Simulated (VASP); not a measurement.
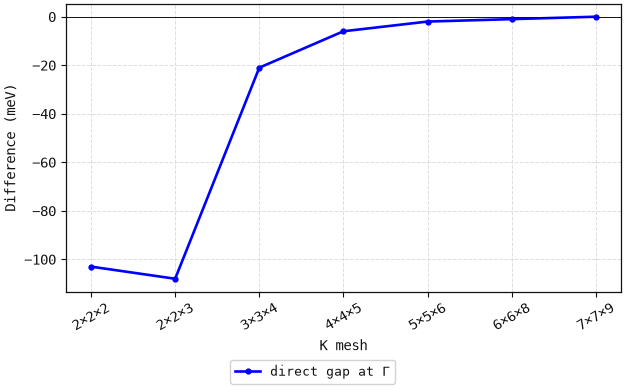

Gaps of WO3, space group P4/nmm (No. 129), 8 atoms in the cell (a = 5.303 Å, c = 3.935 Å (tetragonal axes)) as the k mesh is raised, all else fixed. The plot shows differences from the last run. The cell is at 4 GPa in r2SCAN. Method: r2SCAN, VASP PAW PBE potentials, release 64 (W_sv, O_h), no spin polarisation, no spin-orbit coupling, 900 eV cutoff, Gaussian smearing of 0.02 eV (VASP 6.6.1).

> Which k mesh is enough for 10 meV?

The direct gap at Γ starts −103 meV from the last run and stays within 10 meV of it from 4×4×5 on.

| k mesh | direct gap at Γ (eV) |
| --- | --- |
| 2×2×2 | 0.863 |
| 2×2×3 | 0.858 |
| 3×3×4 | 0.945 |
| 4×4×5 | 0.960 |
| 5×5×6 | 0.964 |
| 6×6×8 | 0.965 |
| 7×7×9 | 0.966 |

The PAW data sets were made with another functional. The cell was measured hot, at 1200 K. Spin-orbit coupling is left out, which matters for W. LDA, GGA and most meta-GGA functionals understate gaps. The usual form of WO3 is monoclinic.

Time and hardware: 7 timed runs behind this (r2SCAN single point; inputs of 8 atoms) needed 5.3 to 46 min of wall time each (median 15 min), on one MPI rank of Intel Xeon Platinum 8259CL (Skylake/Cascade Lake). Launch command: `mpirun -np 1 vasp_std > vasp.out`. The hosts were shared with other jobs.
